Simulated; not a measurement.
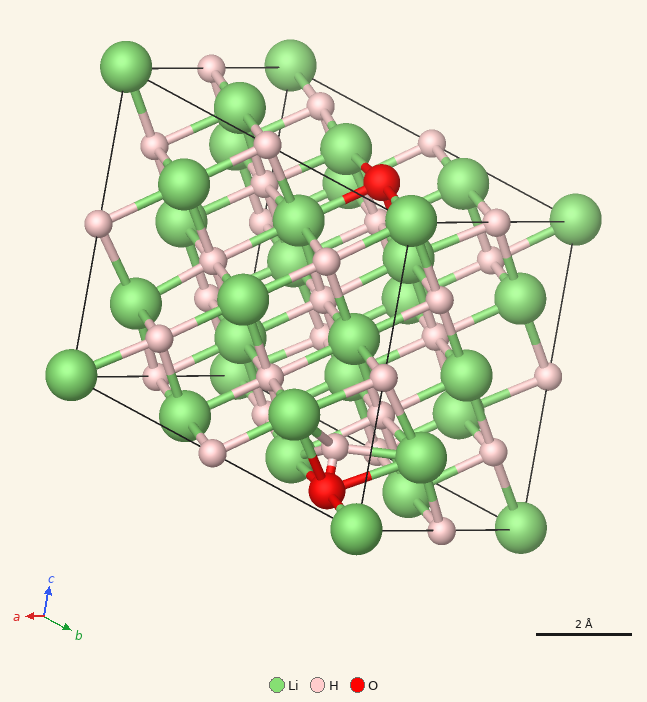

The starting structure (ball-and-stick view of the cell of the calculation, seen at an oblique angle).

## Run report: Li$_{16}$H$_{16}$O, nudged elastic band (part 1 of 3)

- system: Li$_{16}$H$_{16}$O (defect cell, 33 atoms in the cell)
- method: DFT PBE, scalar-relativistic, plane waves, PAW, no spin polarisation

The structure derives from a Materials Project entry. It belongs to a series of runs on one base structure; here: climbing-image band for the jump of O by 2.83 A.

The program's output
```
Warning: neb: disabling space-group detection — the band's intermediate images generally break the endpoint symmetry, so no spatial operation reduces the k-mesh or symmetrises the density, except that a semilocal band can use its path's symmetry ahead of convergence; time reversal is kept, so that k and −k are solved as one point where they differ and the mesh holds both, and exact exchange and, on two spinor components, a DFT+U term hold to it where the run has them: on two components no moment then forms, and a state that bears one, which a typed moment (crystal.atoms[].spin; refused beside efield: under a hybrid functional) reaches, can lie lower, under hf by electronvolts; crystal.symmetry.detect: false (a key that needs symmetry detection or time reversal refuses this as the deck is read) with time_reversal: false beside it drops time reversal too
Engine: dft, aarch64-unknown-linux-gnu
Pseudopotentials: kind: paw
Pseudopotential: Li, paw, valence charge 3, recommended cutoff 420 eV (normal), Li.paw
Pseudopotential: H, paw, valence charge 1, recommended cutoff 420 eV (normal), H.paw
Pseudopotential: O, paw, valence charge 6, recommended cutoff 420 eV (normal), O.paw
Functional definition: PBE
  parameter kappa = 0.804
  parameter beta = 0.06672455060314922
  exchange = pbe_x(kappa = kappa, mu = beta*pi^2/3)
  correlation = pbe_c(beta = beta)
parallel-image band execution: 4 concurrent image workers
NEB image 0
Crystal: 33 atoms, lattice volume = 257.366 Å³
Basis set: ecut = 420 eV, 5017 PW (Γ), exchange–correlation on 96×96×96 points (8 copies of the dense FFT grid, shifted against one another)
Bands: 68, of which v1, the nominal top of the filled ones, is band 35 counted from 1 (34 counted from 0)
Symmetry: 1 space group operations
k-points: 4 of 8 (time reversal used)
Non-local potential: Li, projectors of the file, l = 0: 3, l = 1: 2, l = 2: 1
Non-local potential: H, projectors of the file, l = 0: 2, l = 1: 1
Non-local potential: O, projectors of the file, l = 0: 2, l = 1: 2, l = 2: 1
PAW form: soft (Blöchl's): semilocal exchange-correlation on the pseudo side does not see the compensation charge
PAW one-centre angular grid: Li, 110 points (default); XC on 64 Gauss nodes
PAW one-centre angular grid: H, 110 points (default); XC on 64 Gauss nodes
PAW one-centre angular grid: O, 110 points (default); XC on 64 Gauss nodes
Initial density: superposition of atomic densities (neutral atoms: chi_scale 0, normalization atom), corrected by the library's trained network
Initial wavefunctions: pseudopotential atomic-orbital guess
Functional: x = pbe(κ = 0.804, μ = 0.2195149727645171), c = pbe(β = 0.06672455060314922)
SCF iter   1: F=—  HF=-4110.406707 eV  |F-HF|=—  |Δ(HF+E_count)|=         —  Δρ=1.38e-3  dr2=4.63e-3  ethr=1.77e-3  ⟨swp⟩=6.8  Hψ=1402  notcnv=0  defer=62
preconditioner: auto → Resta (q_TF=auto, 2.196 Å⁻¹)  ε∞=2.6  [insulator: Δε(μ)=3.852 eV  Ē_g=10.983 eV  σ=0.020 eV  W_gap=1.00  n_scr=42 (ndim 8)  ℏωp=13.9 eV  f_vac=0.000  D(μ)=0.00/eV (n_scr^D=0)  ε∞_Penn≈2.6]
SCF iter   2: F=—  HF=-4110.405556 eV  |F-HF|=—  |Δ(HF+E_count)|=   1.15e-3  Δρ=7.93e-4  dr2=1.41e-3  ethr=6.62e-6  ⟨swp⟩=2.0  Hψ=380  notcnv=0  defer=90
SCF iter   3: F=—  HF=-4110.406082 eV  |F-HF|=—  |Δ(HF+E_count)|=   5.26e-4  Δρ=5.79e-4  dr2=6.82e-4  ethr=2.01e-6  ⟨swp⟩=2.2  Hψ=263  notcnv=0  defer=90
SCF iter   4: F=—  HF=-4110.405917 eV  |F-HF|=—  |Δ(HF+E_count)|=   1.65e-4  Δρ=9.59e-5  dr2=1.89e-5  ethr=9.74e-7  ⟨swp⟩=2.2  Hψ=247  notcnv=0  defer=90
SCF iter   5: F=—  HF=-4110.405855 eV  |F-HF|=—  |Δ(HF+E_count)|=   6.27e-5  Δρ=2.89e-5  dr2=1.69e-6  ethr=2.70e-8  ⟨swp⟩=2.0  Hψ=252  notcnv=0  defer=90
SCF iter   6: F=—  HF=-4110.405855 eV  |F-HF|=—  |Δ(HF+E_count)|=   5.07e-7  Δρ=6.96e-6  dr2=1.17e-7  ethr=2.41e-9  ⟨swp⟩=2.0  Hψ=246  notcnv=0  defer=90
SCF iter   7: F=-4110.405855 eV  HF=-4110.405855 eV  |F-HF|=3.46e-9  |Δ(HF+E_count)|=   1.31e-8  Δρ=1.58e-6  dr2=7.11e-9  ethr=1.43e-10  ⟨swp⟩=4.0  Hψ=607  notcnv=0
SCF 1 converged in 7 iterations: F = -4110.405855 eV  dr2 = 7.11e-9
  greatest PAW one-centre occupation: 1.000 electrons in one spin orbital (limit 2), on the Li atom at site 0 (counted from 0), in its partial waves of l = 0
NSCF: frozen V_eff on 4 k-points
NEB image 6
SCF iter   1: F=—  HF=-4110.406670 eV  |F-HF|=—  |Δ(HF+E_count)|=         —  Δρ=1.38e-3  dr2=4.57e-3  ethr=1.77e-3  ⟨swp⟩=6.8  Hψ=1406  notcnv=0  defer=60
preconditioner: auto → Resta (q_TF=auto, 2.196 Å⁻¹)  ε∞=2.6  [insulator: Δε(μ)=3.852 eV  Ē_g=10.984 eV  σ=0.020 eV  W_gap=1.00  n_scr=42 (ndim 8)  ℏωp=13.9 eV  f_vac=0.000  D(μ)=0.00/eV (n_scr^D=0)  ε∞_Penn≈2.6]
SCF iter   2: F=—  HF=-4110.405554 eV  |F-HF|=—  |Δ(HF+E_count)|=   1.12e-3  Δρ=7.89e-4  dr2=1.41e-3  ethr=6.53e-6  ⟨swp⟩=2.0  Hψ=388  notcnv=0  defer=91
SCF iter   3: F=—  HF=-4110.406064 eV  |F-HF|=—  |Δ(HF+E_count)|=   5.10e-4  Δρ=5.41e-4  dr2=5.91e-4  ethr=2.01e-6  ⟨swp⟩=2.0  Hψ=274  notcnv=0  defer=91
SCF iter   4: F=—  HF=-4110.405920 eV  |F-HF|=—  |Δ(HF+E_count)|=   1.44e-4  Δρ=9.61e-5  dr2=1.87e-5  ethr=8.44e-7  ⟨swp⟩=2.2  Hψ=247  notcnv=0  defer=91
SCF iter   5: F=—  HF=-4110.405854 eV  |F-HF|=—  |Δ(HF+E_count)|=   6.53e-5  Δρ=2.61e-5  dr2=1.45e-6  ethr=2.67e-8  ⟨swp⟩=2.0  Hψ=252  notcnv=0  defer=91
SCF iter   6: F=-4110.405855 eV  HF=-4110.405855 eV  |F-HF|=4.84e-8  |Δ(HF+E_count)|=   6.40e-7  Δρ=6.15e-6  dr2=9.69e-8  ethr=1.43e-10  ⟨swp⟩=3.0  Hψ=728  notcnv=0
SCF 2 converged in 6 iterations: F = -4110.405855 eV  dr2 = 9.69e-8
[... from here on the iterations of each SCF are left out, up to the last one ...]
NSCF: frozen V_eff on 4 k-points
NEB end point (image 0): max|allowed force component| = 1.549e-2 eV/Å (the criterion of neb.relax_end_points is 1.000e-2)
NEB end point (image 6): max|allowed force component| = 1.549e-2 eV/Å (the criterion of neb.relax_end_points is 1.000e-2)
NEB image 1
preconditioner: auto → Resta (q_TF=auto, 2.196 Å⁻¹)  ε∞=2.6  [insulator: Δε(μ)=3.748 eV  Ē_g=10.972 eV  σ=0.020 eV  W_gap=1.00  n_scr=42 (ndim 8)  ℏωp=13.9 eV  f_vac=0.000  D(μ)=0.00/eV (n_scr^D=0)  ε∞_Penn≈2.6]
SCF 3 converged in 6 iterations: F = -4109.617143 eV  dr2 = 1.75e-8
NEB image 2
preconditioner: auto → Resta (q_TF=auto, 2.196 Å⁻¹)  ε∞=2.7  [insulator: Δε(μ)=2.731 eV  Ē_g=10.754 eV  σ=0.020 eV  W_gap=1.00  n_scr=42 (ndim 8)  ℏωp=13.9 eV  f_vac=0.000  D(μ)=0.00/eV (n_scr^D=0)  ε∞_Penn≈2.7]
SCF 4 converged in 6 iterations: F = -4106.728590 eV  dr2 = 3.23e-8
NEB image 3
preconditioner: auto → Resta (q_TF=auto, 2.196 Å⁻¹)  ε∞=2.7  [insulator: Δε(μ)=1.914 eV  Ē_g=10.591 eV  σ=0.020 eV  W_gap=1.00  n_scr=42 (ndim 8)  ℏωp=13.9 eV  f_vac=0.000  D(μ)=0.00/eV (n_scr^D=0)  ε∞_Penn≈2.7]
SCF 5 converged in 6 iterations: F = -4103.936342 eV  dr2 = 2.32e-8
NEB image 4
SCF 6 converged in 6 iterations: F = -4106.728590 eV  dr2 = 3.03e-8
NEB image 5
preconditioner: auto → Resta (q_TF=auto, 2.196 Å⁻¹)  ε∞=2.6  [insulator: Δε(μ)=3.748 eV  Ē_g=10.965 eV  σ=0.020 eV  W_gap=1.00  n_scr=42 (ndim 8)  ℏωp=13.9 eV  f_vac=0.000  D(μ)=0.00/eV (n_scr^D=0)  ε∞_Penn≈2.6]
SCF 7 converged in 6 iterations: F = -4109.617143 eV  dr2 = 1.58e-8
NEB iter   1: max|band force component| = 6.291e0 eV/Å  barrier→ = 6.4695 eV  barrier← = 6.4695 eV  Δτ_max = 0.1971 Å  (43 SCF iters)
NEB image 1
Initial density: handed on by an earlier stage of this run
Initial wavefunctions: those handed on with the density
preconditioner: auto → Resta (q_TF=auto, 2.196 Å⁻¹)  ε∞=2.6  [insulator: Δε(μ)=3.762 eV  Ē_g=10.934 eV  σ=0.020 eV  W_gap=1.00  n_scr=42 (ndim 8)  ℏωp=13.9 eV  f_vac=0.000  D(μ)=0.00/eV (n_scr^D=0)  ε∞_Penn≈2.6]
SCF 8 converged in 6 iterations: F = -4109.848959 eV  dr2 = 5.30e-8
NEB image 2
preconditioner: auto → Resta (q_TF=auto, 2.196 Å⁻¹)  ε∞=2.6  [insulator: Δε(μ)=3.386 eV  Ē_g=10.834 eV  σ=0.020 eV  W_gap=1.00  n_scr=42 (ndim 8)  ℏωp=13.9 eV  f_vac=0.000  D(μ)=0.00/eV (n_scr^D=0)  ε∞_Penn≈2.6]
SCF 9 converged in 6 iterations: F = -4108.362196 eV  dr2 = 8.00e-8
NEB image 3
preconditioner: auto → Resta (q_TF=auto, 2.196 Å⁻¹)  ε∞=2.7  [insulator: Δε(μ)=2.219 eV  Ē_g=10.620 eV  σ=0.020 eV  W_gap=1.00  n_scr=42 (ndim 8)  ℏωp=13.9 eV  f_vac=0.000  D(μ)=0.00/eV (n_scr^D=0)  ε∞_Penn≈2.7]
SCF 10 converged in 7 iterations: F = -4105.916161 eV  dr2 = 6.69e-10
NEB image 4
SCF 11 converged in 6 iterations: F = -4108.362180 eV  dr2 = 7.96e-8
NEB image 5
SCF 12 converged in 6 iterations: F = -4109.848954 eV  dr2 = 5.82e-8
NEB iter   2: max|band force component| = 3.185e0 eV/Å  barrier→ = 4.4897 eV  barrier← = 4.4897 eV  Δτ_max = 0.1976 Å  (31 SCF iters)
[... from here on the SCF iterations and repeated set-up lines of each step are left out, up to the last step ...]
NEB image 1
SCF 13 converged in 6 iterations: F = -4109.964776 eV  dr2 = 1.69e-8
NEB image 2
SCF 14 converged in 6 iterations: F = -4109.003741 eV  dr2 = 6.95e-8
NEB image 3
SCF 15 converged in 6 iterations: F = -4106.863651 eV  dr2 = 1.27e-8
NEB image 4
SCF 16 converged in 6 iterations: F = -4109.003735 eV  dr2 = 7.00e-8
NEB image 5
SCF 17 converged in 6 iterations: F = -4109.964772 eV  dr2 = 1.68e-8
NEB iter   3: max|band force component| = 1.710e0 eV/Å  barrier→ = 3.5422 eV  barrier← = 3.5422 eV  Δτ_max = 0.1549 Å  (30 SCF iters)
NEB image 1
SCF 18 converged in 6 iterations: F = -4110.013653 eV  dr2 = 1.11e-8
NEB image 2
SCF 19 converged in 6 iterations: F = -4109.181081 eV  dr2 = 1.43e-8
NEB image 3
SCF 20 converged in 6 iterations: F = -4107.166113 eV  dr2 = 1.24e-8
NEB image 4
SCF 21 converged in 6 iterations: F = -4109.181078 eV  dr2 = 1.70e-8
NEB image 5
SCF 22 converged in 6 iterations: F = -4110.013649 eV  dr2 = 9.14e-9
NEB iter   4: max|band force component| = 7.994e-1 eV/Å  barrier→ = 3.2397 eV  barrier← = 3.2397 eV  Δτ_max = 0.1777 Å  (30 SCF iters)
NEB image 1
SCF 23 converged in 6 iterations: F = -4110.104713 eV  dr2 = 1.24e-8
NEB image 2
SCF 24 converged in 6 iterations: F = -4109.431382 eV  dr2 = 1.06e-8
NEB image 3
SCF 25 converged in 6 iterations: F = -4107.199851 eV  dr2 = 3.93e-10
NEB image 4
SCF 26 converged in 6 iterations: F = -4109.431349 eV  dr2 = 1.39e-8
NEB image 5
SCF 27 converged in 6 iterations: F = -4110.104700 eV  dr2 = 1.34e-8
NEB iter   5: max|band force component| = 5.601e-1 eV/Å  barrier→ = 3.2060 eV  barrier← = 3.2060 eV  Δτ_max = 0.1228 Å  (30 SCF iters)
NEB image 1
SCF 28 converged in 6 iterations: F = -4110.187544 eV  dr2 = 3.21e-8
NEB image 2
SCF 29 converged in 6 iterations: F = -4109.530304 eV  dr2 = 2.50e-9
NEB image 3
SCF 30 converged in 6 iterations: F = -4107.208857 eV  dr2 = 3.00e-10
NEB image 4
SCF 31 converged in 6 iterations: F = -4109.530245 eV  dr2 = 2.41e-9
NEB image 5
SCF 32 converged in 6 iterations: F = -4110.187522 eV  dr2 = 3.10e-8
NEB iter   6: max|band force component| = 2.512e-1 eV/Å  barrier→ = 3.1970 eV  barrier← = 3.1970 eV  CI = image 3  Δτ_max = 0.1980 Å  (30 SCF iters)
NEB image 1
SCF 33 converged in 7 iterations: F = -4110.289572 eV  dr2 = 1.32e-9
NEB image 2
SCF 34 converged in 6 iterations: F = -4109.695904 eV  dr2 = 8.89e-9
NEB image 3
SCF 35 converged in 6 iterations: F = -4107.209447 eV  dr2 = 2.22e-10
NEB image 4
SCF 36 converged in 6 iterations: F = -4109.695776 eV  dr2 = 8.85e-9
NEB image 5
SCF 37 converged in 7 iterations: F = -4110.289551 eV  dr2 = 1.27e-9
NEB iter   7: max|band force component| = 1.947e-1 eV/Å  barrier→ = 3.1964 eV  barrier← = 3.1964 eV  CI = image 3  Δτ_max = 0.1958 Å  (32 SCF iters)
NEB image 1
SCF 38 converged in 7 iterations: F = -4110.341361 eV  dr2 = 1.91e-9
NEB image 2
SCF 39 converged in 6 iterations: F = -4109.858222 eV  dr2 = 5.46e-9
NEB image 3
SCF 40 converged in 6 iterations: F = -4107.209814 eV  dr2 = 1.18e-11
NEB image 4
SCF 41 converged in 6 iterations: F = -4109.858104 eV  dr2 = 5.38e-9
NEB image 5
SCF 42 converged in 7 iterations: F = -4110.341367 eV  dr2 = 2.00e-9
NEB iter   8: max|band force component| = 2.416e-1 eV/Å  barrier→ = 3.1960 eV  barrier← = 3.1960 eV  CI = image 3  Δτ_max = 0.0980 Å  (32 SCF iters)
NEB image 1
SCF 43 converged in 7 iterations: F = -4110.344107 eV  dr2 = 8.83e-10
NEB image 2
SCF 44 converged in 6 iterations: F = -4109.935126 eV  dr2 = 1.80e-9
NEB image 3
SCF 45 converged in 6 iterations: F = -4107.209847 eV  dr2 = 2.65e-12
NEB image 4
SCF 46 converged in 6 iterations: F = -4109.935162 eV  dr2 = 1.79e-9
NEB image 5
SCF 47 converged in 6 iterations: F = -4110.344107 eV  dr2 = 4.85e-8
NEB iter   9: max|band force component| = 1.786e-1 eV/Å  barrier→ = 3.1960 eV  barrier← = 3.1960 eV  CI = image 3  Δτ_max = 0.0524 Å  (31 SCF iters)
NEB image 1
SCF 48 converged in 6 iterations: F = -4110.373194 eV  dr2 = 1.71e-8
NEB image 2
SCF 49 converged in 6 iterations: F = -4109.874447 eV  dr2 = 9.58e-10
NEB image 3
SCF 50 converged in 6 iterations: F = -4107.209852 eV  dr2 = 2.88e-12
NEB image 4
SCF 51 converged in 6 iterations: F = -4109.874475 eV  dr2 = 9.68e-10
NEB image 5
SCF 52 converged in 6 iterations: F = -4110.373190 eV  dr2 = 1.84e-8
NEB iter  10: max|band force component| = 1.637e-1 eV/Å  barrier→ = 3.1960 eV  barrier← = 3.1960 eV  CI = image 3  Δτ_max = 0.0999 Å  (30 SCF iters)
NEB image 1
SCF 53 converged in 6 iterations: F = -4110.364072 eV  dr2 = 6.14e-8
NEB image 2
SCF 54 converged in 6 iterations: F = -4109.840008 eV  dr2 = 3.05e-10
NEB image 3
SCF 55 converged in 6 iterations: F = -4107.209854 eV  dr2 = 5.62e-13
NEB image 4
SCF 56 converged in 6 iterations: F = -4109.839876 eV  dr2 = 2.99e-10
NEB image 5
SCF 57 converged in 6 iterations: F = -4110.363940 eV  dr2 = 5.67e-8
NEB iter  11: max|band force component| = 2.125e-1 eV/Å  barrier→ = 3.1960 eV  barrier← = 3.1960 eV  CI = image 3  Δτ_max = 0.0500 Å  (30 SCF iters)
NEB image 1
SCF 58 converged in 6 iterations: F = -4110.392013 eV  dr2 = 4.17e-8
NEB image 2
SCF 59 converged in 6 iterations: F = -4109.861929 eV  dr2 = 9.53e-11
NEB image 3
SCF 60 converged in 6 iterations: F = -4107.209854 eV  dr2 = 3.81e-14
NEB image 4
SCF 61 converged in 6 iterations: F = -4109.862085 eV  dr2 = 9.77e-11
NEB image 5
SCF 62 converged in 6 iterations: F = -4110.392007 eV  dr2 = 3.12e-8
NEB iter  12: max|band force component| = 5.386e-2 eV/Å  barrier→ = 3.1960 eV  barrier← = 3.1960 eV  CI = image 3  Δτ_max = 0.0974 Å  (30 SCF iters)
NEB image 1
SCF 63 converged in 7 iterations: F = -4110.374183 eV  dr2 = 1.94e-9
NEB image 2
SCF 64 converged in 6 iterations: F = -4109.953375 eV  dr2 = 2.58e-9
NEB image 3
SCF 65 converged in 6 iterations: F = -4107.209854 eV  dr2 = 3.65e-14
NEB image 4
SCF 66 converged in 6 iterations: F = -4109.953797 eV  dr2 = 2.60e-9
NEB image 5
SCF 67 converged in 7 iterations: F = -4110.374032 eV  dr2 = 9.93e-10
NEB iter  13: max|band force component| = 8.126e-2 eV/Å  barrier→ = 3.1960 eV  barrier← = 3.1960 eV  CI = image 3  Δτ_max = 0.0496 Å  (32 SCF iters)
NEB image 1
SCF 68 converged in 6 iterations: F = -4110.349355 eV  dr2 = 1.08e-8
NEB image 2
SCF 69 converged in 6 iterations: F = -4110.004302 eV  dr2 = 4.97e-10
NEB image 3
SCF 70 converged in 6 iterations: F = -4107.209854 eV  dr2 = 3.15e-14
NEB image 4
SCF 71 converged in 6 iterations: F = -4110.004168 eV  dr2 = 4.66e-10
NEB image 5
SCF 72 converged in 6 iterations: F = -4110.349434 eV  dr2 = 1.10e-8
NEB iter  14: max|band force component| = 7.339e-2 eV/Å  barrier→ = 3.1960 eV  barrier← = 3.1960 eV  CI = image 3  Δτ_max = 0.0272 Å  (30 SCF iters)
NEB image 1
preconditioner: auto → Resta (q_TF=auto, 2.196 Å⁻¹)  ε∞=2.6  [insulator: Δε(μ)=3.856 eV  Ē_g=10.965 eV  σ=0.020 eV  W_gap=1.00  n_scr=42 (ndim 8)  ℏωp=13.9 eV  f_vac=0.000  D(μ)=0.00/eV (n_scr^D=0)  ε∞_Penn≈2.6]
SCF 73 converged in 6 iterations: F = -4110.365641 eV  dr2 = 2.85e-9
NEB image 2
preconditioner: auto → Resta (q_TF=auto, 2.196 Å⁻¹)  ε∞=2.6  [insulator: Δε(μ)=3.784 eV  Ē_g=10.926 eV  σ=0.020 eV  W_gap=1.00  n_scr=42 (ndim 8)  ℏωp=13.9 eV  f_vac=0.000  D(μ)=0.00/eV (n_scr^D=0)  ε∞_Penn≈2.6]
SCF 74 converged in 6 iterations: F = -4109.982499 eV  dr2 = 8.95e-11
NEB image 3
SCF 75 converged in 7 iterations: F = -4107.209854 eV  dr2 = 3.66e-15
NEB image 4
SCF 76 converged in 6 iterations: F = -4109.981635 eV  dr2 = 9.66e-11
NEB image 5
iter 1 solved again at ethr=5.68e-6 eV; its pass at ethr=3.10e-3 eV (dr2=3.98e-3 eV) is discarded
SCF iter   1: F=—  HF=-4110.366694 eV  |F-HF|=—  |Δ(HF+E_count)|=         —  Δρ=1.94e-3  dr2=3.97e-3  ethr=5.68e-6  ⟨swp⟩=3.8  Hψ=1169  notcnv=0  defer=1
SCF iter   2: F=—  HF=-4110.366259 eV  |F-HF|=—  |Δ(HF+E_count)|=   4.35e-4  Δρ=1.00e-3  dr2=9.81e-4  ethr=5.67e-6  ⟨swp⟩=2.0  Hψ=282  notcnv=0
SCF iter   3: F=—  HF=-4110.366268 eV  |F-HF|=—  |Δ(HF+E_count)|=   8.95e-6  Δρ=3.68e-4  dr2=2.61e-4  ethr=1.40e-6  ⟨swp⟩=2.0  Hψ=334  notcnv=0
SCF iter   4: F=—  HF=-4110.366205 eV  |F-HF|=—  |Δ(HF+E_count)|=   6.28e-5  Δρ=4.98e-5  dr2=5.59e-6  ethr=3.73e-7  ⟨swp⟩=2.0  Hψ=342  notcnv=0
SCF iter   5: F=—  HF=-4110.366152 eV  |F-HF|=—  |Δ(HF+E_count)|=   5.36e-5  Δρ=8.43e-6  dr2=1.18e-7  ethr=7.99e-9  ⟨swp⟩=2.0  Hψ=344  notcnv=0
SCF iter   6: F=-4110.366152 eV  HF=-4110.366152 eV  |F-HF|=2.82e-9  |Δ(HF+E_count)|=   7.26e-8  Δρ=1.43e-6  dr2=3.19e-9  ethr=1.43e-10  ⟨swp⟩=4.0  Hψ=629  notcnv=0
SCF 77 converged in 6 iterations: F = -4110.366152 eV  dr2 = 3.19e-9
NEB image 1
NSCF: frozen V_eff on 4 k-points
NEB image 2
NSCF: frozen V_eff on 4 k-points
NEB image 4
NSCF: frozen V_eff on 4 k-points
NEB image 5
NSCF: frozen V_eff on 4 k-points
NEB image 3
NSCF: frozen V_eff on 4 k-points
the search or the solves at the SCF's close seem to have found levels that the self-consistency loop had missed (the run counts 1). By its estimate they hold under 1e-12 electrons; where the run keeps them, the occupations were computed again with them
NEB iter  15: max|band force component| = 3.164e-2 eV/Å  barrier→ = 3.1960 eV  barrier← = 3.1960 eV  CI = image 3  Δτ_max = 0.0000 Å  (31 SCF iters)
```

Run time: the PBE path search behind this (33 atoms in its input) took 2.7 min of wall time on 4 threads of Arm Neoverse V2, with a peak memory of 1.1 GiB. Launch command: `dft run input.yaml --threads 4 --pin off --max-ram 8192MiB --backend cpu --events-out ev --progress --plain --runs-dir out`. The host was shared, so the time is rough. The program was a development build.
